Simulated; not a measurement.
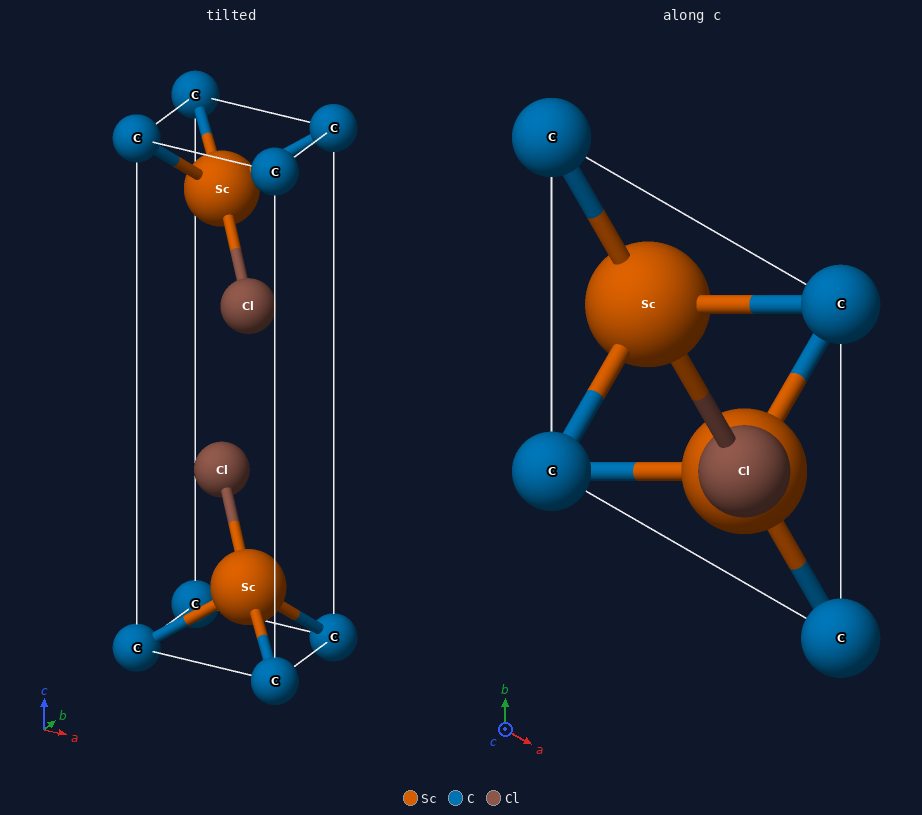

The image is a ball-and-stick drawing of a crystal, viewed slightly off an axis and along the c axis. Lines trace the edges of the conventional unit cell.

Sc2CCl2, space group P-3m1 (No. 164), a = 3.514 Å, b = 3.514 Å, c = 9.090 Å, α = 90.00°, β = 90.00°, γ = 120.00°. Origin of the cell: a structure listed in the Materials Project. The cell was then strained or its atoms displaced on purpose. A calculation with the program used it as input.

This one geometry was computed with an electronic-structure code (DFT, plane waves, PAW) at three levels of theory: r2SCAN, PBE and HSE06.

How does the band gap change with the level of theory?

Answer. PBE: a gap of 0.96 eV, indirect; r2SCAN: a gap of 1.25 eV, indirect; HSE06: a gap of 1.79 eV, indirect.

Collect the results in a table.

Answer.
| level | cutoff (eV) | k-mesh of the run's cell | gap (eV) | pressure (GPa) |
| --- | --- | --- | --- | --- |
| r2SCAN | 500 | 12×12×4 | 1.25 | -2.9 |
| PBE | 420 | 12×12×4 | 0.96 | -2.0 |
| HSE06 | 420 | 6×6×2 | 1.79 | -3.3 |

Gaps are taken on the k-mesh or band path of each run.

Wall-clock times with 5 atoms in the input: PBE single point, 2.7 s; r2SCAN single point, 6.4 s; HSE06 single point, 49 s. They ran on 4 threads of Arm Neoverse V2. This isn't a like-for-like benchmark. The hosts were shared with other jobs. The program was a development build.
